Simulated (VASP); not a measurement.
# Energy of HoCd along an even scaling of the cell

System: HoCd (Pm-3m, 2 atoms in the cell).
Method: Kohn-Sham DFT of a periodic cell, PBE, VASP PAW PBE potentials, recommended, spin-polarised (VASP 6.6.1).

The 7 runs differ only in the geometry, by an even scaling of the cell at fixed fractional positions. The structure derives from a Materials Project entry.

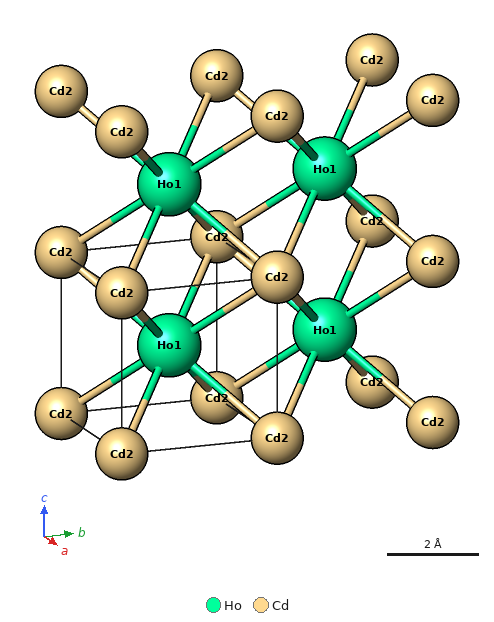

Figure 1. The structure of run 4 (ball-and-stick view of the cell of the calculation, repeated 1 × 2 × 2, seen slightly off an axis; atoms are numbered from 1 in the order of the input).

**INCAR of run 4**
```
SYSTEM = HoCd
  PREC = Accurate
  ENCUT = 520
  EDIFF = 1E-7
  ISMEAR = -1
  SIGMA = 0.05
  LREAL = .False.
  LASPH = .True.
  NELM = 120
  ALGO = Normal
  ISIF = 2
  LWAVE = .False.
  LCHARG = .False.
  ISPIN = 2
  MAGMOM = 4 0
  LORBIT = 11
  LMAXMIX = 6
  GGA = PE
  NBANDS = 28
```

**KPOINTS of run 4**
```
Automatic mesh
0
Gamma
  7 7 7
  0 0 0
```

**POSCAR of run 4**
```
HoCd
1.0
    3.7049245500      0.0000000000      0.0000000000
    0.0000000000      3.7049245500      0.0000000000
    0.0000000000      0.0000000000      3.7049245500
Ho Cd
1 1
Direct
    0.5000000000      0.5000000000      0.5000000000
    0.0000000000      0.0000000000      0.0000000000
```

Command:
```bash
cat potpaw_PBE.64/Ho/POTCAR potpaw_PBE.64/Cd/POTCAR > POTCAR
mpirun -np 1 vasp_std > vasp.out
```

Lattice vectors (Å) and fractional positions of run 4:
```
   3.704925    0.000000    0.000000
   0.000000    3.704925    0.000000
   0.000000    0.000000    3.704925
Ho  0.500000  0.500000  0.500000
Cd  0.000000  0.000000  0.000000
```

Run 6 has the same physical settings and fractional positions; its lattice vectors (Å) are:
```
   3.753679    0.000000    0.000000
   0.000000    3.753679    0.000000
   0.000000    0.000000    3.753679
```

**Results, with one run withheld**

| run | volume per atom (Å³) | free energy per atom, from the lowest run given (meV) | pressure (GPa) |
| --- | --- | --- | --- |
| 1 | 23.902 | 83.19 | 8.32 |
| 2 | 24.411 | 59.06 | 6.78 |
| 3 | 24.919 | 39.61 | 5.37 |
| 4 | 25.428 | 24.39 | 4.10 |
| 5 | 25.936 | 12.97 | 2.98 |
| 6 | 26.445 | ? | ? |
| 7 | 26.953 | 0.00 | 1.07 |

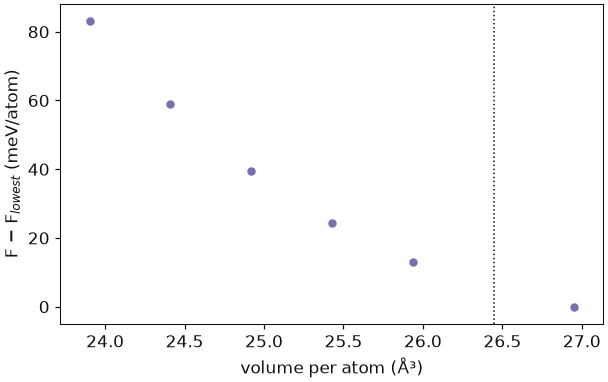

Figure 2. Free energy per atom of the runs given; the dotted line marks run 6.

What should run 6 give?

A cubic polynomial in V^(−2/3) (the Birch–Murnaghan form), fitted to the 6 runs given, misses them by at most 0.02 meV per atom. With x = V^(−2/3) − 0.11626 Å⁻², it reads F = 29.947 + 9468.9 x + 7.0714e+05 x² + 1.8468e+06 x³ (meV per atom). At run 6 it gives 4.94 meV per atom, and the run itself gives 4.96. The slope of the fit gives a pressure −dF/dV of 2.02 GPa there, and the run prints 1.98 GPa. The fit has no minimum inside this range.

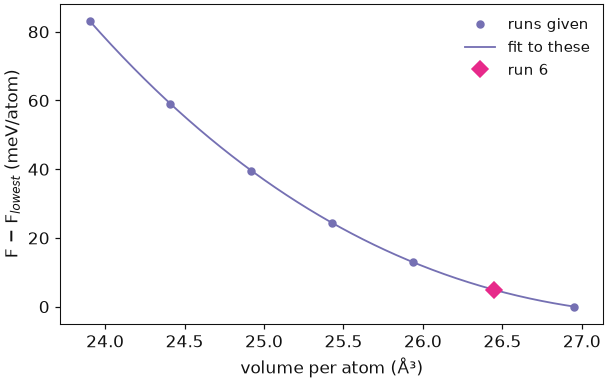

Figure 3. The fit and the withheld run.

**OSZICAR and lines of OUTCAR (run 6)**
```
N       E                     dE             d eps       ncg     rms          rms(c)
DAV:   1     0.219039332179E+03    0.21904E+03   -0.13043E+04  3272   0.615E+03
DAV:   2     0.208503825180E+02   -0.19819E+03   -0.17941E+03  3008   0.604E+02
DAV:   3    -0.312438498721E+01   -0.23975E+02   -0.23191E+02  2960   0.121E+02
DAV:   4    -0.685819593021E+01   -0.37338E+01   -0.36443E+01  4452   0.293E+01
DAV:   5    -0.702131365364E+01   -0.16312E+00   -0.16203E+00  3376   0.844E+00    0.262E+01
DAV:   6    -0.750231761926E+01   -0.48100E+00   -0.14623E+00  3452   0.215E+01    0.219E+01
DAV:   7    -0.962853749705E+01   -0.21262E+01   -0.90787E+00  2696   0.443E+01    0.326E+01
DAV:   8    -0.806714865177E+01    0.15614E+01   -0.59111E+00  2660   0.463E+01    0.148E+01
DAV:   9    -0.812415641695E+01   -0.57008E-01   -0.16730E+00  2848   0.204E+01    0.695E+00
DAV:  10    -0.803902442421E+01    0.85132E-01   -0.45120E-01  3524   0.110E+01    0.427E+00
DAV:  11    -0.805584870757E+01   -0.16824E-01   -0.40157E-02  3752   0.273E+00    0.405E+00
DAV:  12    -0.805080584925E+01    0.50429E-02   -0.56282E-02  3244   0.421E+00    0.241E+00
DAV:  13    -0.805106775620E+01   -0.26191E-03   -0.16679E-03  3816   0.444E-01    0.931E-01
DAV:  14    -0.805056862332E+01    0.49913E-03   -0.28273E-03  3260   0.774E-01    0.756E-01
DAV:  15    -0.805120359944E+01   -0.63498E-03   -0.62692E-04  3696   0.483E-01    0.617E-01
DAV:  16    -0.805108436429E+01    0.11924E-03   -0.23527E-04  3764   0.250E-01    0.195E-01
DAV:  17    -0.805106251050E+01    0.21854E-04   -0.13269E-05  4224   0.484E-02    0.164E-01
DAV:  18    -0.805102951820E+01    0.32992E-04   -0.87613E-05  3412   0.167E-01    0.879E-02
DAV:  19    -0.805103251950E+01   -0.30013E-05   -0.54344E-06  3472   0.301E-02    0.454E-02
DAV:  20    -0.805103009995E+01    0.24195E-05   -0.93339E-06  3512   0.522E-02    0.102E-02
DAV:  21    -0.805103027510E+01   -0.17515E-06   -0.40125E-07  3136   0.460E-03    0.526E-03
DAV:  22    -0.805103029167E+01   -0.16563E-07   -0.16587E-08  1548   0.121E-03
   1 F= -.80510303E+01 E0= -.80183239E+01  d E =-.654127E-01  mag=     3.4637
[... from OUTCAR:]
  free energy    TOTEN  =        -8.05103029 eV
  energy without entropy =       -7.98561757  energy(sigma->0) =       -8.01832393
 E-fermi :   2.6220     XC(G=0): -10.4789     alpha+bet : -8.1226
  free  energy   TOTEN  =        -8.0510302917 eV
  energy  without entropy=       -7.9856175733  energy(sigma->0) =       -8.01832393
```

Wall-clock times with 2 atoms in the input: PBE equation of state (6 runs), 59 to 71 s each; PBE single point, 75 s. They ran on one MPI rank of Intel Xeon Platinum 8488C (Sapphire Rapids). Each time covers all that its run computed. The hosts were shared, so the times are rough.
